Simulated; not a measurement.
**Single-point calculation of Si**

The run: single-point calculation of Si (slab, 10 atoms in the cell). Method and program: DFT PBEsol, scalar-relativistic, plane waves, PAW, no spin polarisation.

The structure derives from an entry of the Crystallography Open Database. Figures and captions count atoms from 1; the log counts them from 0 in places.

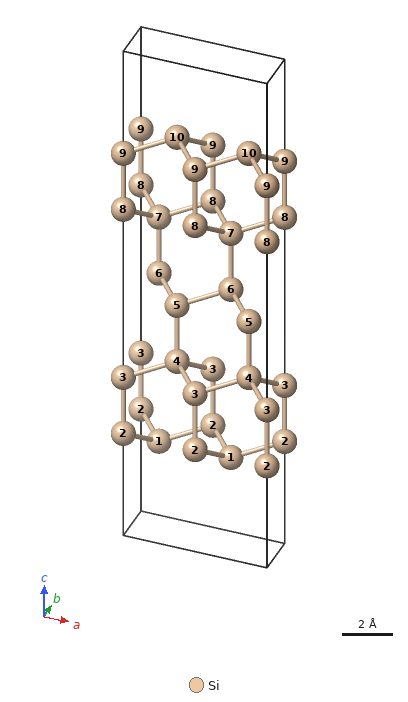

Fig. 1: The structure as given in the input (ball-and-stick view of the 2 × 1 repeat of the cell, with the vacuum cut short, seen slightly off an axis; atoms are numbered from 1 in the order of the input).

### Key numbers

- outcome: converged
- electrons treated: 40
- free energy: −6212.1339 eV
- work function, top face: 4.77 eV
- work function, bottom face: 4.77 eV
- Fermi energy: 1.267 eV
- gap on the k-point mesh: none (metallic)
- work function (upper face): 4.77 eV
- largest force (length of the vector): 0.754 eV/Å
- hardware: 1 thread of Intel Xeon @ 2.50GHz (Skylake/Cascade Lake), 64 GiB of memory available, shared host
- wall time: 14 s
- peak memory: 0.53 GiB

### The input
```yaml
crystal:
  lattice:
    - [3.8421550751, 0.0, 0.0]
    - [-1.9210775376, 3.3274039003, 0.0]
    - [0.0, 0.0, 28.3327025495]
  atoms:
    - { symbol: Si, position: [0.3333333333, 0.6666666667, 0.2647117756] }
    - { symbol: Si, position: [0.0, 0.0, 0.2923927432] }
    - { symbol: Si, position: [0.0, 0.0, 0.3754356459] }
    - { symbol: Si, position: [0.6666666667, 0.3333333333, 0.4031166135] }
    - { symbol: Si, position: [0.6666666667, 0.3333333333, 0.4861595162] }
    - { symbol: Si, position: [0.3333333333, 0.6666666667, 0.5138404838] }
    - { symbol: Si, position: [0.3333333333, 0.6666666667, 0.5968833865] }
    - { symbol: Si, position: [0.0, 0.0, 0.6245643541] }
    - { symbol: Si, position: [0.0, 0.0, 0.7076072568] }
    - { symbol: Si, position: [0.6666666667, 0.3333333333, 0.7352882244] }
basis:
  ecutwfc: 420
kpoints:
  mp_grid: { grid: [9, 9, 1] }
hamiltonian:
  xc: pbesol
scf:
  occupations: { method: gaussian, width: 0.05 }
output:
  forces: true
  stress: true
  eigenvalues: true
efield:
  axis: 3
  dipole_correction: true
```

Command:
```bash
dft run input.yaml --threads 1 --pin off --max-ram 2560MiB --backend cpu --events-out ev --progress --plain --runs-dir out
```

### The program's output
```
Engine: dft, x86_64-unknown-linux-gnu
Pseudopotentials: kind: paw
Pseudopotential: Si, paw, valence charge 4, recommended cutoff 420 eV (normal), Si.paw
Functional definition: PBEsol
  exchange = pbesol_x
  correlation = pbesol_c
Crystal: 10 atoms, lattice volume = 362.217 Å³
Basis set: ecut = 420 eV, 7043 PW (Γ), exchange–correlation on 54×54×384 points (8 copies of the dense FFT grid, shifted against one another)
Bands: 30, of which v1, the nominal top of the filled ones, is band 20 counted from 1 (19 counted from 0)
Symmetry: 6 space group operations
k-points: 12 of 81 (time reversal used)
Non-local potential: Si, projectors of the file, l = 0: 2, l = 1: 2, l = 2: 2
PAW form: soft (Blöchl's): semilocal exchange-correlation on the pseudo side does not see the compensation charge
PAW frozen core: Si, regenerated for the run's functional, and the local potential with it (the file was generated under x = pbe(κ = 0.804, μ = 0.2195149727645171), c = pbe(β = 0.06672455060314922))
PAW one-centre angular grid: Si, 110 points (default); XC on 64 Gauss nodes
Initial density: superposition of atomic densities (neutral atoms: chi_scale 0, normalization atom), corrected by the library's trained network
Initial wavefunctions: pseudopotential atomic-orbital guess
Functional: x = pbesol(κ = 0.804, μ = 0.12345679012345678), c = pbesol(β = 0.046)
SCF iter   1: F=—  HF=-6212.157217 eV  |F-HF|=—  |Δ(HF+E_count)|=         —  Δρ=3.51e-3  dr2=1.37e-1  ethr=1.77e-3  p=0.000 e·Å  D=7.81e-14 V/Å  ΔV_dip=-0.00 eV  dr2_dipole=3.51e-6  V_vac-E_F(+/−)=5.05/5.05 eV  ⟨swp⟩=10.0  Hψ=2443  notcnv=0  defer=10
efield: sawtooth ramp at fractional position 0.9500 (placed from the atoms, in the widest stretch of the axis that holds none; the zero of the levels goes with the place), width 0.1000; the density the first Hamiltonian is built on has a dipole p = 0.000 e·Å; the dipole correction subtracts the counter field D = 7.81e-14 V/Å, which shifts the + side's vacuum level by -0.00 eV against the − side's; the planar-averaged density in the ramp window peaks in size at 7.2e-5 e/Å³
preconditioner: auto → LDOS  [metal: Δε(μ)=0.020 eV  Ē_g=7.505 eV  σ=0.050 eV  W_gap=0.22  n_scr=22 (ndim 8)  ℏωp=12.3 eV  f_vac=0.385  D(μ)=12.00/eV (n_scr^D=112)  β→1.0]
SCF iter   2: F=—  HF=-6212.137460 eV  |F-HF|=—  |Δ(HF+E_count)|=   1.98e-2  Δρ=1.39e-3  dr2=6.08e-2  ethr=3.43e-4  p=0.000 e·Å  D=2.85e-6 V/Å  ΔV_dip=-0.00 eV  dr2_dipole=2.47e-6  V_vac-E_F(+/−)=4.97/4.97 eV  ⟨swp⟩=3.0  Hψ=736  notcnv=0  defer=43
SCF iter   3: F=—  HF=-6212.136390 eV  |F-HF|=—  |Δ(HF+E_count)|=   1.07e-3  Δρ=7.54e-4  dr2=2.54e-2  ethr=1.52e-4  p=0.000 e·Å  D=2.20e-6 V/Å  ΔV_dip=-0.00 eV  dr2_dipole=6.93e-9  V_vac-E_F(+/−)=4.91/4.91 eV  ⟨swp⟩=1.1  Hψ=325  notcnv=0  defer=46
SCF iter   4: F=—  HF=-6212.134571 eV  |F-HF|=—  |Δ(HF+E_count)|=   1.82e-3  Δρ=4.70e-4  dr2=8.00e-3  ethr=6.36e-5  p=0.000 e·Å  D=1.10e-6 V/Å  ΔV_dip=-0.00 eV  dr2_dipole=7.74e-9  V_vac-E_F(+/−)=4.82/4.82 eV  ⟨swp⟩=2.2  Hψ=420  notcnv=0  defer=46
SCF iter   5: F=—  HF=-6212.133928 eV  |F-HF|=—  |Δ(HF+E_count)|=   6.44e-4  Δρ=2.73e-4  dr2=1.61e-3  ethr=2.00e-5  p=0.000 e·Å  D=1.03e-6 V/Å  ΔV_dip=-0.00 eV  dr2_dipole=1.63e-8  V_vac-E_F(+/−)=4.77/4.77 eV  ⟨swp⟩=1.2  Hψ=343  notcnv=0  defer=46
SCF iter   6: F=—  HF=-6212.133834 eV  |F-HF|=—  |Δ(HF+E_count)|=   9.37e-5  Δρ=1.38e-4  dr2=2.43e-4  ethr=4.02e-6  p=0.000 e·Å  D=3.49e-7 V/Å  ΔV_dip=-0.00 eV  dr2_dipole=1.71e-8  V_vac-E_F(+/−)=4.76/4.76 eV  ⟨swp⟩=1.6  Hψ=344  notcnv=0  defer=46
SCF iter   7: F=—  HF=-6212.133813 eV  |F-HF|=—  |Δ(HF+E_count)|=   2.12e-5  Δρ=6.06e-5  dr2=5.87e-5  ethr=6.08e-7  p=-0.000 e·Å  D=-7.89e-8 V/Å  ΔV_dip=0.00 eV  dr2_dipole=6.85e-10  V_vac-E_F(+/−)=4.76/4.76 eV  ⟨swp⟩=2.3  Hψ=544  notcnv=0  defer=46
SCF iter   8: F=—  HF=-6212.133913 eV  |F-HF|=—  |Δ(HF+E_count)|=   1.01e-4  Δρ=1.50e-5  dr2=3.05e-6  ethr=1.47e-7  p=-0.000 e·Å  D=-1.69e-7 V/Å  ΔV_dip=0.00 eV  dr2_dipole=3.84e-12  V_vac-E_F(+/−)=4.77/4.77 eV  ⟨swp⟩=2.5  Hψ=514  notcnv=0  defer=46
SCF iter   9: F=—  HF=-6212.133913 eV  |F-HF|=—  |Δ(HF+E_count)|=   2.25e-8  Δρ=5.02e-6  dr2=4.42e-7  ethr=7.62e-9  p=-0.000 e·Å  D=-6.02e-8 V/Å  ΔV_dip=0.00 eV  dr2_dipole=7.63e-11  V_vac-E_F(+/−)=4.77/4.77 eV  ⟨swp⟩=2.4  Hψ=570  notcnv=0  defer=46
SCF iter  10: F=—  HF=-6212.133913 eV  |F-HF|=—  |Δ(HF+E_count)|=   3.08e-8  Δρ=1.89e-6  dr2=1.39e-7  ethr=2.50e-10  p=-0.000 e·Å  D=-1.43e-8 V/Å  ΔV_dip=0.00 eV  dr2_dipole=1.07e-12  V_vac-E_F(+/−)=4.77/4.77 eV  ⟨swp⟩=15.8  Hψ=2202  notcnv=0
SCF iter  11: F=-6212.133913 eV  HF=-6212.133913 eV  |F-HF|=5.41e-9  |Δ(HF+E_count)|=   2.20e-8  Δρ=9.37e-7  dr2=1.76e-8  ethr=2.50e-10  p=0.000 e·Å  D=4.44e-9 V/Å  ΔV_dip=-0.00 eV  dr2_dipole=1.29e-13  V_vac-E_F(+/−)=4.77/4.77 eV  ⟨swp⟩=4.8  Hψ=1131  notcnv=0
SCF 1 converged in 11 iterations: F = -6212.133913 eV  dr2 = 1.76e-8
  greatest PAW one-centre occupation: 0.667 electrons in one spin orbital (limit 2), on the Si atom at site 0 (counted from 0), in its partial waves of l = 0
```

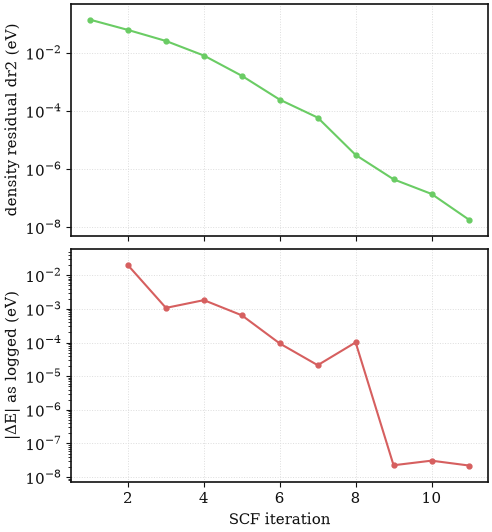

Fig. 2: Convergence of the self-consistent field: density residual dr2 and size of the energy change against the SCF iteration. The residual falls at every step.

```
SCF converged after 11 iterations
Free energy (F): -6212.133913 eV
Harris-Foulkes:  -6212.133913 eV  (|F-HF|=5.41e-9)
Internal energy: -6212.118717 eV  (E = F + TS)
E sigma→0 (E₀):  -6212.126315 eV
Entropy (-TS):   -0.015197 eV (-1.520 meV/atom)
Fermi energy:    1.267046 eV
Dipole field:    D = 0.000000 V/Å  (p = 0.000001 e·Å, saw-weighted, corrected)
Work function:   Φ+ = 4.7689 eV   Φ− = 4.7689 eV
Levels:          The Fermi level and band energies are counted from a zero that moves with the ramp; work functions are not
--- Per-component energies (eV) ---
  E_band       = -145.843625
  E_kinetic    = 397.879653
  E_local      = -11153.836269  (includes V_loc(G=0)·N_el)
  E_nonlocal   = 260.570223
  E_hartree    = 5418.700944
  E_xc         = -543.764842
  E_vxc        = -464.142350  (∫ρ·V_xc dr)
  E_paw        = -4988.457033  (= ΣΔE_a)
  E_vpaw       = -23.723828  (= ΣTr[D̂ρ^β])
  E_aug_tail   = 0.000062  (compensation charges beyond the density's cutoff)
  E_efield     = 0.000000  (sawtooth field / dipole correction)
  E_vefield    = 0.000000  (∫n·V_field dr)
  E_ewald      = 4396.472939
  E_core_change = 0.315607  (= ΣΔE_core)
  E_smearing   = -0.015197  (= −TS)
  E_closure    = 0.000000  (closes the sum)
  Σ components = -6212.133913   (vs F -6212.133913, Δ=0.00e0)
--- Forces (eV/Å), atoms counted from 1 ---
  atom   1  Si    -0.00000000    -0.00000000     0.72267537
  atom   2  Si     0.00000000     0.00000000    -0.75418046
  atom   3  Si    -0.00000000    -0.00000000     0.15972052
  atom   4  Si    -0.00000000     0.00000000    -0.16424909
  atom   5  Si    -0.00000000    -0.00000000     0.07007185
  atom   6  Si     0.00000000     0.00000000    -0.07007424
  atom   7  Si    -0.00000000    -0.00000000     0.16425019
  atom   8  Si     0.00000000     0.00000000    -0.15971966
  atom   9  Si    -0.00000000    -0.00000000     0.75418049
  atom  10  Si     0.00000000     0.00000000    -0.72267547
  max |Σ_I F_I| component: 5.00e-7 eV/Å
--- Stress (GPa, compression-positive) ---
       -0.243926      -0.000000       0.000000
       -0.000000      -0.243926       0.000000
        0.000000       0.000000      -0.461985
  P = ⅓ Tr σ = -0.3166 GPa (-3.166 kbar)
--- Band table (eV; the first three rows and the last of 12) ---
  k-point 0: bands = ["-10.6890", "-10.2483", "-9.6765", "-8.9909", "-8.5505", "-5.3040", "-4.0467", "-2.5058", "-0.7757", "0.0297", "0.0297", "0.3198", "0.3198", "0.6620", "0.6620", "1.0877", "1.0877", "1.2241", "1.2241", "1.2409", "1.8888", "2.7038", "3.0373", "3.4003", "3.9396", "3.9396", "4.0913", "4.1708", "4.4696", "4.4696"]
  k-point 1: bands = ["-10.5455", "-10.1058", "-9.5348", "-8.8487", "-8.4064", "-5.2347", "-3.9942", "-2.4958", "-1.0473", "-0.9263", "-0.5929", "-0.3077", "-0.2987", "0.0349", "0.1408", "0.2978", "0.4241", "0.8735", "1.0359", "1.3540", "1.7852", "3.3274", "3.4725", "3.7680", "4.0141", "4.2350", "4.2477", "4.5551", "4.6949", "4.7679"]
  k-point 2: bands = ["-10.1216", "-9.6860", "-9.1186", "-8.4313", "-7.9822", "-5.1442", "-4.0366", "-2.9915", "-2.4022", "-2.1984", "-1.8594", "-1.5464", "-1.1264", "-0.8646", "-0.5007", "-0.3075", "-0.0721", "0.4076", "0.6056", "1.2449", "1.5547", "2.6944", "3.0440", "3.5437", "3.7548", "3.9691", "4.6584", "4.7903", "4.9747", "5.5867"]
  k-point 11: bands = ["-7.5603", "-7.5603", "-7.3872", "-7.3799", "-5.8758", "-5.8758", "-5.6540", "-5.6540", "-5.4199", "-5.3733", "-3.1300", "-3.0547", "-3.0547", "-2.5982", "-2.5982", "-1.3447", "-1.2475", "-1.2475", "-1.0001", "1.1312", "1.1312", "3.2219", "3.4138", "3.4138", "4.7205", "4.7874", "4.7874", "6.2265", "6.4847", "6.4847"]
```

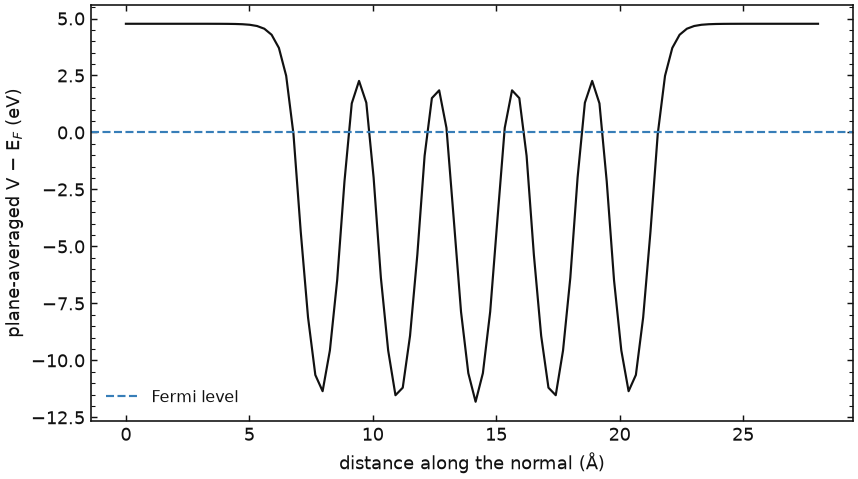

Fig. 3: Plane average of the electrostatic potential energy of an electron across the cell, from the Fermi level. The vacuum level lies 4.77 eV above the Fermi level.

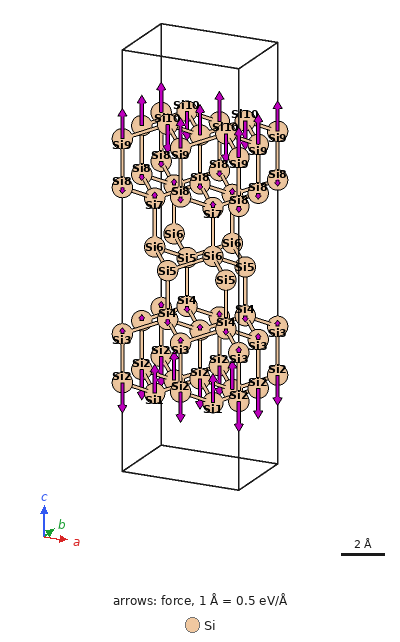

Fig. 4: Forces on the atoms as pink arrows (ball-and-stick view of the 2 × 2 repeat of the cell, with the vacuum cut short, seen slightly off an axis; atoms are numbered from 1 in the order of the input). The largest act on Si2, Si9 (0.75 eV/Å); Si1, Si10 (0.72 eV/Å). The geometry is not a stationary point of this energy.
